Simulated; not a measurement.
## Electronic structure of PtSe2 in real space

```
Pt Se
1.0
     5.65755    3.26639    0.00000
    -1.88585    3.26639    0.00000
     0.00000    0.00000    4.82183
Pt Se
2 4
Direct
  0.49912 0.50000 0.99661
  0.99912 0.00000 0.99661
  0.16579 0.50000 0.26215
  0.66579 0.00000 0.26215
  0.33754 0.99755 0.74125
  0.83754 0.49755 0.74125
```

Space group P1; changed on purpose from its base cell (atom 3 moved 0.06 A); not relaxed (largest force 0.6 eV/Å).

Computed with DFT PBE+D3(BJ), scalar-relativistic, plane waves, PAW.

The density is the valence pseudo-density of a PAW calculation; it isn't the true density close to the nuclei.

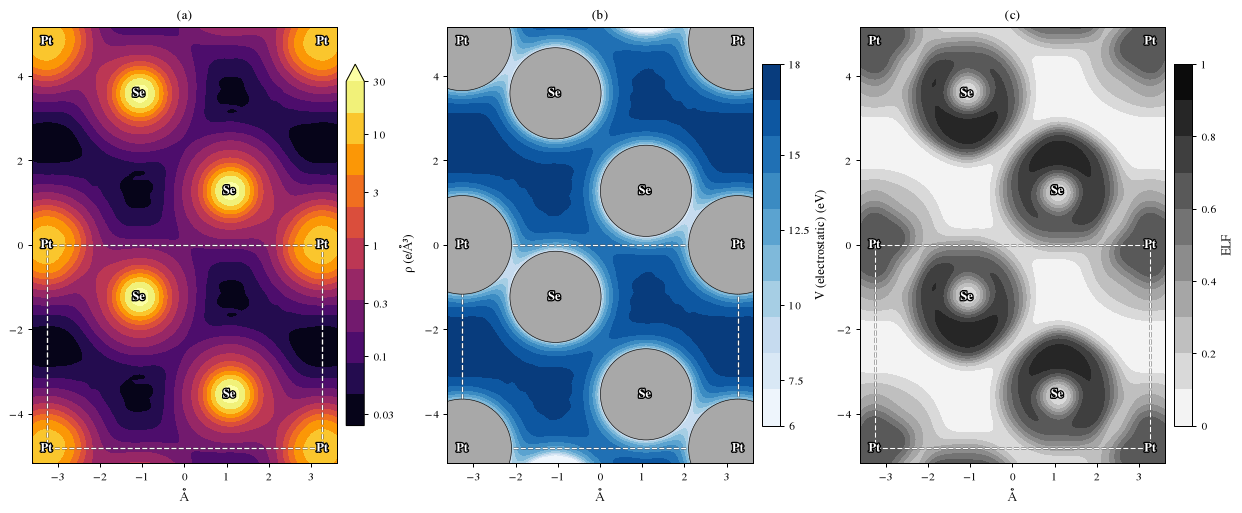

Figure 1. (a) valence charge density (pseudo); (b) electrostatic potential energy of an electron; (c) electron localisation function on the (010) plane of the standardised cell. Grey discs cover the atomic cores in the potential map.

Read the bonding off the picture.

Answer.
- Atoms in the plane: Pt and Se.
- Pt–Se (2.53 Å): the density is about 0.56 e/Å³ at the midpoint; the ELF is about 0.50 at the midpoint.
- Between the atoms the lowest density in this plane is 0.02 e/Å³.
- The features right at Pt lie inside the PAW spheres, where the map follows smoothed inner orbitals and isn't to be read closely.
- Outside the cores the potential energy rises away from the atoms and is highest about 2.4 Å from the nearest atoms; its zero is arbitrary.

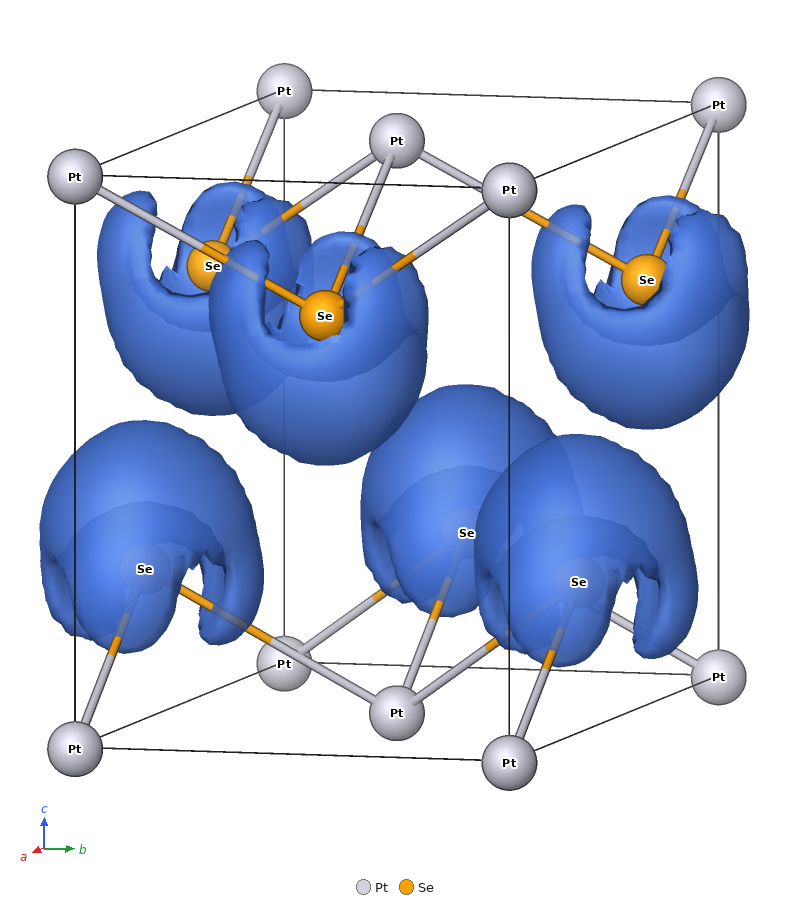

Figure 2. Isosurface of the electron localisation function at 0.75 (blue), seen slightly off an axis. Only the valence region is drawn (cores and ρ < 0.01 e/Å³ removed). Sticks mark near contacts.

What do the ELF domains correspond to?

Answer. The surface consists of four regions wrapped around Se (the valence shell of each), counted in one cell of 6 atoms. Regions shared between cells count once. Along the contacts the grid gives the following. Pt–Se (2.48 Å): the ELF is about 0.50 at the midpoint.

Does the calculation give a band gap?

Answer. It has no gap at the Fermi level in this calculation; for some compounds with open d or f shells that is a failure of the functional, or of the magnetic order tried, and not a property.

The PBE+D3(BJ) single point behind this (3 atoms in its input) took 22 s (wall time) on 2 threads of Intel Xeon 6975P-C (Granite Rapids), with a peak memory of 1 GiB. The command was `dft run input.yaml --threads 2 --pin off --max-ram 5120MiB --backend cpu --events-out ev --progress --plain --runs-dir out`. The host was shared, and the program was a development build.
